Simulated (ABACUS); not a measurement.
**Nd2O3: band-structure run (part 1 of 2)**

- system: Nd2O3 (5 atoms in the cell)
- method: Kohn-Sham DFT of a periodic cell, PBEsol, PseudoDojo NC SR 0.4.1 PBE standard, lanthanides 3+ (f in core), no spin polarisation (ABACUS 3.10.1)

The structure derives from a Materials Project entry.

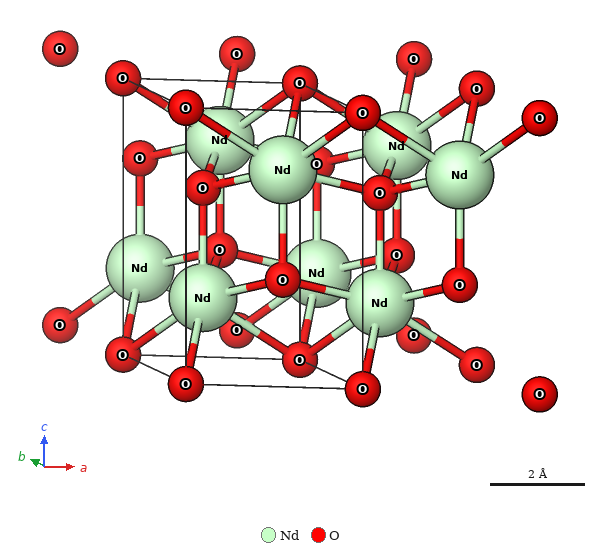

Fig. 1: The structure as given in the input (ball-and-stick view of the cell of the calculation, repeated 2 × 2 × 1, seen slightly off an axis). An atom can appear more than once, as a periodic image.

### Input
```
INPUT_PARAMETERS
suffix              Nd2O3
calculation         scf
basis_type          pw
pseudo_dir          ./
symmetry            1
dft_functional      pbesol
ecutwfc             84
pseudo_rcut         10
nspin               1
nbands              30
ks_solver           dav
smearing_method     fd
smearing_sigma      0.00367493
scf_thr             1e-08
scf_nmax            100
mixing_type         broyden
mixing_beta         0.7
cal_force           1
cal_stress          1
out_chg             1
out_pot             2
out_elf             1
```

### File STRU
```
ATOMIC_SPECIES
Nd 144.2420 Nd.upf
O 15.9990 O.upf

LATTICE_CONSTANT
1.8897261246

LATTICE_VECTORS
3.8471623259 0.0000000000 0.0000000000
-1.9235811630 3.3317403067 0.0000000000
0.0000000000 0.0000000000 6.0204154300

ATOMIC_POSITIONS
Cartesian

Nd
0.0
2
-0.0000000002 2.2211602046 1.4922205297 1 1 1
1.9235811631 1.1105801021 4.5281949003 1 1 1

O
0.0
3
0.0000000000 0.0000000000 0.0000000000 1 1 1
-0.0000000002 2.2211602046 3.8841483168 1 1 1
1.9235811631 1.1105801021 2.1362671132 1 1 1
```

### File KPT
```
K_POINTS
0
Gamma
6 6 4 0 0 0
```

Launch command:
```bash
OMP_NUM_THREADS=1 mpirun -np 4 abacus > log
```

### What the program printed
```
ABACUS v3.10.1

               Atomic-orbital Based Ab-initio Computation at UStc

 ------------------------------------------------------------------------------------

 READING GENERAL INFORMATION
                           global_out_dir = OUT.Nd2O3/
                           global_in_card = INPUT
                               pseudo_dir = ./
                              orbital_dir =
                                    DSIZE = 4
                                    GSIZE = 1

 READING UNITCELL INFORMATION
                                    ntype = 2
                  lattice constant (Bohr) = 1.88973
              lattice constant (Angstrom) = 1

 READING ATOM TYPE 1
                               atom label = Nd
                      L=0, number of zeta = 1
                      L=1, number of zeta = 1
                      L=2, number of zeta = 1
             number of atom for this type = 2

 READING ATOM TYPE 2
                               atom label = O
                      L=0, number of zeta = 1
                      L=1, number of zeta = 1
                      L=2, number of zeta = 1
             number of atom for this type = 3

                        TOTAL ATOM NUMBER = 5
CARTESIAN COORDINATES ( UNIT =       1.889726124600 Bohr ).
    atom                   x                   y                   z     mag                  vx                  vy                  vz
tauc_Nd1           -0.0000000002        2.2211602046        1.4922205297  0.0000        0.0000000000        0.0000000000        0.0000000000
tauc_Nd2            1.9235811631        1.1105801021        4.5281949003  0.0000        0.0000000000        0.0000000000        0.0000000000
tauc_O1            0.0000000000        0.0000000000        0.0000000000  0.0000        0.0000000000        0.0000000000        0.0000000000
tauc_O2           -0.0000000002        2.2211602046        3.8841483168  0.0000        0.0000000000        0.0000000000        0.0000000000
tauc_O3            1.9235811631        1.1105801021        2.1362671132  0.0000        0.0000000000        0.0000000000        0.0000000000

                          Volume (Bohr^3) = 520.757
                             Volume (A^3) = 77.1681

 Lattice vectors: (Cartesian coordinate: in unit of a_0)
             +3.84716                  +0                  +0
             -1.92358            +3.33174                  +0
                   +0                  +0            +6.02042
 Reciprocal vectors: (Cartesian coordinate: in unit of 2 pi/a_0)
            +0.259932           +0.150072                  -0
                   -0           +0.300143                  -0
                   +0                  -0           +0.166101
 The esolver type has been set to : ksdft_pw

                PAO radial cut off (Bohr) = 10

 Read in pseudopotential file is Nd.upf
                     pseudopotential type = NC
          exchange-correlation functional = PBE
                 nonlocal core correction = 1
                        valence electrons = 11
                                     lmax = 3
                           number of zeta = 4
                     number of projectors = 7
                           L of projector = 0
                           L of projector = 0
                           L of projector = 1
                           L of projector = 1
                           L of projector = 2
                           L of projector = 2
                           L of projector = 3
 XC functional updated to : pbesol
          exchange-correlation functional = PBESOL
                PAO radial cut off (Bohr) = 10

 Read in pseudopotential file is O.upf
                     pseudopotential type = NC
          exchange-correlation functional = PBE
                 nonlocal core correction = 1
                        valence electrons = 6
                                     lmax = 2
                           number of zeta = 2
                     number of projectors = 5
                           L of projector = 0
                           L of projector = 0
                           L of projector = 1
                           L of projector = 1
                           L of projector = 2
 XC functional updated to : pbesol
          exchange-correlation functional = PBESOL
     initial pseudo atomic orbital number = 32

 SETUP THE ELECTRONS NUMBER
            electron number of element Nd = 11
      total electron number of element Nd = 22
             electron number of element O = 6
       total electron number of element O = 18
            AUTOSET number of electrons:  = 40
                           occupied bands = 20
                                   NBANDS = 30
                                   NLOCAL = 45

%%%%%%%%%%%%%%%%%%%%%%%%%%%%%%%%%%%%%%%%%%%%%%%%%%%%%%%%%%%%%%%%%%%%%%%%%%%%%%%%%%%%%%%%%%%%%%%%%%%%%%%%%%
 Warning: the number of valence electrons in pseudopotential > 6 for Nd: [Xe] 4f4 6s2
 Pseudopotentials with additional electrons can yield (more) accurate outcomes, but may be less efficient.
 If you're confident that your chosen pseudopotential is appropriate, you can safely ignore this warning.
%%%%%%%%%%%%%%%%%%%%%%%%%%%%%%%%%%%%%%%%%%%%%%%%%%%%%%%%%%%%%%%%%%%%%%%%%%%%%%%%%%%%%%%%%%%%%%%%%%%%%%%%%%

 SETUP THE PLANE WAVE BASIS
 energy cutoff for charge/potential (unit:Ry) = 336
            fft grid for charge/potential = [ 45, 45, 72 ]
                        fft grid division = [ 1, 1, 1 ]
        big fft grid for charge/potential = [ 45, 45, 72 ]
                                     nbxx = 36450
                                     nrxx = 36450

 SETUP PLANE WAVES FOR CHARGE/POTENTIAL
                    number of plane waves = 54199
                         number of sticks = 1237

 PARALLEL PW FOR CHARGE/POTENTIAL
     PROC   COLUMNS(POT)             PW
        1            309          13549
        2            309          13549
        3            309          13549
        4            310          13552
 --------------- sum -------------------
        4           1237          54199
                            number of |g| = 2325
                                  max |g| = 30.3874
                                  min |g| = 0.0900861

----------- Double Check Mixing Parameters Begin ------------
mixing_type: broyden
mixing_beta: 0.7
mixing_gg0: 1
mixing_gg0_min: 0.1
mixing_ndim: 8
----------- Double Check Mixing Parameters End ------------

 LATTICE VECTORS: (CARTESIAN COORDINATE: IN UNIT OF A0)
             +3.84716                  +0                  +0
             -1.92358            +3.33174                  +0
                   +0                  +0            +6.02042
                       right hand lattice = 1
                                   NORM_A = 3.84716
                                   NORM_B = 3.84716
                                   NORM_C = 6.02042
                           ALPHA (DEGREE) = 90
                           BETA  (DEGREE) = 90
                           GAMMA (DEGREE) = 120

 The lattice vectors have been changed (STRU_SIMPLE.cif)

(for optimal symmetric configuration:)
                             BRAVAIS TYPE = 4
                     BRAVAIS LATTICE NAME = 04. Hexagonal cell
                                    ibrav = 4
                                    IBRAV = 4
                                  BRAVAIS = HEXAGONAL CELL
                       LATTICE CONSTANT A = 3.84716
                                C/A RATIO = 1.5649
Original cell was already a primitive cell.
                        ROTATION MATRICES = 24
              PURE POINT GROUP OPERATIONS = 12
                   SPACE GROUP OPERATIONS = 12
                                       C2 = 3
                                       C3 = 2
                                       C4 = 0
                                       C6 = 0
                                       S1 = 3
                                       S3 = 0
                                       S4 = 0
                                       S6 = 2
                              POINT GROUP = D_3d
                                       C2 = 3
                                       C3 = 2
                                       C4 = 0
                                       C6 = 0
                                       S1 = 3
                                       S3 = 0
                                       S4 = 0
                                       S6 = 2
               POINT GROUP IN SPACE GROUP = D_3d

 SETUP K-POINTS
                                    nspin = 1
                   Input type of k points = Monkhorst-Pack(Gamma)
                                   nkstot = 144
                       right hand lattice = 1
(for reciprocal lattice: )
                             BRAVAIS TYPE = 4
                     BRAVAIS LATTICE NAME = 04. Hexagonal cell
                                    ibrav = 4
                       right hand lattice = 1
(for k-lattice: )
                             BRAVAIS TYPE = 4
                     BRAVAIS LATTICE NAME = 04. Hexagonal cell
                                    ibrav = 4
                       right hand lattice = 1
                        ROTATION MATRICES = 24
                               nkstot_ibz = 24
K-POINTS REDUCTION ACCORDING TO SYMMETRY
     IBZ    DIRECT_X    DIRECT_Y    DIRECT_Z  WEIGHT  ibz2bz
       1  0.00000000  0.00000000  0.00000000  0.0069       0
       2 -0.16666667  0.16666667  0.00000000  0.0417       1
       3 -0.33333333  0.33333333  0.00000000  0.0417       2
       4  0.50000000  0.50000000  0.00000000  0.0208       3
       5 -0.16666667  0.33333333  0.00000000  0.0417       7
       6  0.50000000  0.33333333  0.00000000  0.0833       8
       7  0.33333333  0.33333333  0.00000000  0.0139      14
       8  0.00000000  0.00000000  0.25000000  0.0139      36
       9 -0.16666667  0.16666667  0.25000000  0.0417      37
      10 -0.33333333  0.33333333  0.25000000  0.0417      38
      11  0.50000000  0.50000000  0.25000000  0.0417      39
      12  0.33333333 -0.33333333  0.25000000  0.0417      40
      13  0.16666667 -0.16666667  0.25000000  0.0417      41
      14 -0.16666667  0.33333333  0.25000000  0.0833      43
      15  0.50000000  0.33333333  0.25000000  0.0833      44
      16  0.33333333  0.50000000  0.25000000  0.0833      45
      17  0.33333333  0.33333333  0.25000000  0.0278      50
      18  0.00000000  0.00000000  0.50000000  0.0069      72
      19 -0.16666667  0.16666667  0.50000000  0.0417      73
      20 -0.33333333  0.33333333  0.50000000  0.0417      74
      21  0.50000000  0.50000000  0.50000000  0.0208      75
      22 -0.16666667  0.33333333  0.50000000  0.0417      79
      23  0.50000000  0.33333333  0.50000000  0.0833      80
      24  0.33333333  0.33333333  0.50000000  0.0139      86

                               nkstot now = 24
[... K-POINTS DIRECT COORDINATES: 24 rows ...]

           k-point number in this process = 24
       minimum distributed K point number = 24
[... stars of the k points ...]

[... K-POINTS CARTESIAN COORDINATES: 24 rows ...]

[... K-POINTS DIRECT COORDINATES: 24 rows ...]

 SETUP PLANE WAVES FOR WAVE FUNCTIONS
     energy cutoff for wavefunc (unit:Ry) = 84
              fft grid for wave functions = [ 45, 45, 72 ]
                    number of plane waves = 8995
                         number of sticks = 367

 PARALLEL PW FOR WAVE FUNCTIONS
     PROC   COLUMNS(POT)             PW
        1             91           2247
        2             92           2250
        3             92           2248
        4             92           2250
 --------------- sum -------------------
        4            367           8995

 SETUP NONLOCAL PSEUDOPOTENTIALS IN PLANE WAVE BASIS
 Nd non-local projectors:
 projector 1 L=0
 projector 2 L=0
 projector 3 L=1
 projector 4 L=1
 projector 5 L=2
 projector 6 L=2
 projector 7 L=3
 O non-local projectors:
 projector 1 L=0
 projector 2 L=0
 projector 3 L=1
 projector 4 L=1
 projector 5 L=2
      TOTAL NUMBER OF NONLOCAL PROJECTORS = 89

 Init Non-Local PseudoPotential table :
 Init Non-Local-Pseudopotential done.

                                     npwx = 1709

 Make real space PAO into reciprocal space.
       max mesh points in Pseudopotential = 1001
     dq(describe PAO in reciprocal space) = 0.01
                                    max q = 1104

 number of pseudo atomic orbitals for Nd is 4
WARNING: norm of atomic wavefunction # 3 of atomic type Nd is 0.999619, renormalized
WARNING: norm of atomic wavefunction # 4 of atomic type Nd is 0.998596, renormalized

 number of pseudo atomic orbitals for O is 2

 -------------------------------------------
 SELF-CONSISTENT
 -------------------------------------------
                                 init_chg = atomic

 PW ALGORITHM --------------- ION=   1  ELEC=   1--------------------------------

 Density error is 1.50642167272
                          Error Threshold = 0.01
----------------------------------------------------------
     Energy           Rydberg                 eV
----------------------------------------------------------
 E_KohnSham     -251.5459727509      -3422.4585383649
 E_Harris       -243.6051358581      -3314.4179097345
 E_Fermi        0.6094279792         8.2916930380
----------------------------------------------------------

 PW ALGORITHM --------------- ION=   1  ELEC=   2--------------------------------

 Density error is 2.05987818556
                          Error Threshold = 0.00376605418179
----------------------------------------------------------
     Energy           Rydberg                 eV
----------------------------------------------------------
 E_KohnSham     -251.7949417799      -3425.8459357852
 E_Harris       -262.2320719535      -3567.8503769138
 E_Fermi        0.9451356655         12.8592304337
----------------------------------------------------------

 PW ALGORITHM --------------- ION=   1  ELEC=   3--------------------------------

 Density error is 0.0274032773658
                          Error Threshold = 0.00376605418179
----------------------------------------------------------
     Energy           Rydberg                 eV
----------------------------------------------------------
 E_KohnSham     -252.1949141648      -3431.2878392623
 E_Harris       -251.2584490679      -3418.5465779658
 E_Fermi        0.8220039482         11.1839374743
----------------------------------------------------------

 PW ALGORITHM --------------- ION=   1  ELEC=   4--------------------------------

 Density error is 0.0128307752904
                          Error Threshold = 6.85081934145e-05
```

A run of the PBEsol band structure behind this (5 atoms in its input) took 17 s of wall time on 4 MPI ranks of Intel Xeon 6975P-C (Granite Rapids). The host was shared, so the time is rough.
